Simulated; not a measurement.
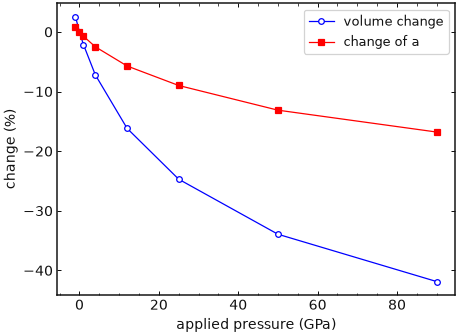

Caption: Volume change and change of a against applied pressure for Pb, space group P6_3/mmc (No. 194).

The change of b equals the change of a.

The volume change falls from 2.56 % at applied pressure −1 GPa to −41.87 % at 90 GPa. The change of a falls from 0.84 % at applied pressure −1 GPa to −16.79 % at 90 GPa. The solid is metallic at every point.

Computed with an electronic-structure code: volume, enthalpy and cell of a crystal along a series of hydrostatic pressures at zero temperature, keeping its symmetry; changes are against the given cell; the k mesh follows the cell and the gap; plane waves with PAW datasets, Γ-centred k mesh. Level: r2SCAN, no spin polarisation.

```
                        setting     value
                    wave cutoff    500 eV
                    occupations  Gaussian
        k mesh at zero pressure   12×12×4
smearing width at zero pressure    0.1 eV
```

Cell as given: a = 3.529 Å, b = 3.529 Å, c = 11.532 Å, α = 90.00°, β = 90.00°, γ = 120.00°; 4 atoms.

Keep in mind: far from the equilibrium volume.

One of the inputs:
```
crystal:
  lattice:
    - [3.3502977103, 0.0, 0.0]
    - [-1.6751488551, 2.9014429273, 0.0]
    - [0.0, 0.0, 10.9579641987]
  atoms:
    - { symbol: Pb, position: [0.0, 0.0, 0.0] }
    - { symbol: Pb, position: [0.3333333333, 0.6666666667, 0.25] }
    - { symbol: Pb, position: [0.0, 0.0, 0.5] }
    - { symbol: Pb, position: [0.6666666667, 0.3333333333, 0.75] }
basis:
  ecutwfc: 500
kpoints:
  mp_grid: { grid: [12, 12, 4] }
hamiltonian:
  xc: r2scan
scf:
  occupations: { method: gaussian, width: 0.1 }
output:
  forces: true
  stress: true
  eigenvalues: true
relax:
  adjacent_minimum: "off"
  f_tol: 0.008
  max_steps: 50
  cell: { stress_tol: 0.08, p_target: 12.0 }
```

Run as:
```bash
dft run input.yaml --threads 1 --pin off --max-ram 2560MiB --backend cpu --events-out ev --progress --plain --runs-dir out
```

Time and hardware: 8 timed runs behind this (inputs of 4 atoms) took 47 s to 1.9 min of wall time each (median 64 s), on one thread of Intel Xeon Platinum 8559C (Emerald Rapids). For example: r2SCAN cell relaxation, 65 s. The hosts were shared, and the program was a development build.
